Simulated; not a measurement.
```
Sb
1.0
     3.25637    0.00000    0.00000
    -1.62818    2.82010    0.00000
     0.00000    0.00000    5.30963
Sb
2
Direct
  0.66667 0.33333 0.75000
  0.33333 0.66667 0.25000
```

Space group P6₃/mmc; a cell that goes back to a database of computed crystals (as listed there, or changed since), not necessarily the ambient phase; computed pressure about 5 GPa in this cell.

Theory: Kohn-Sham DFT of a periodic cell, PBEsol, built-in PAW.

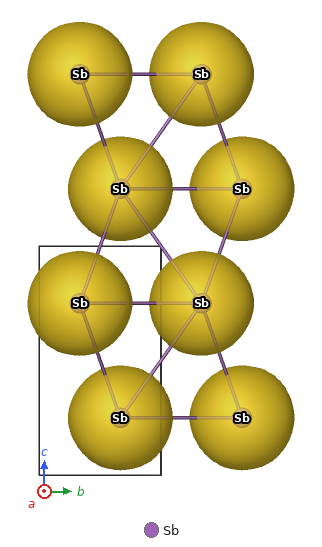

Sb. Isosurface of the valence charge density (pseudo) at 0.3 e/Å³ (yellow), seen along the a axis. Sticks mark near contacts.

Core electrons are frozen (PAW), and the valence fields are smoothed inside the atomic spheres.

**Which contacts does the surface bridge?**

At this value the density breaks into separate islands; it holds about 80 % of the electrons treated as valence (semicore included). It bridges none of the near contacts. It is pinched off along the sampled Sb–Sb (3.25 Å) contacts. On the grid the lowest density along these lines, outside the cores, is 0.19 e/Å³ (Sb–Sb, 3.25 Å).

The PBEsol cell relaxation behind this (2 atoms in its input) took 5.5 s on 2 threads of AMD EPYC 7R13 (Zen 3), with a peak memory of 0.39 GiB. Command: `dft run input.yaml --threads 2 --pin off --max-ram 5632MiB --backend cpu --events-out ev --progress --plain --runs-dir out`. The host was shared, and the program was a development build.
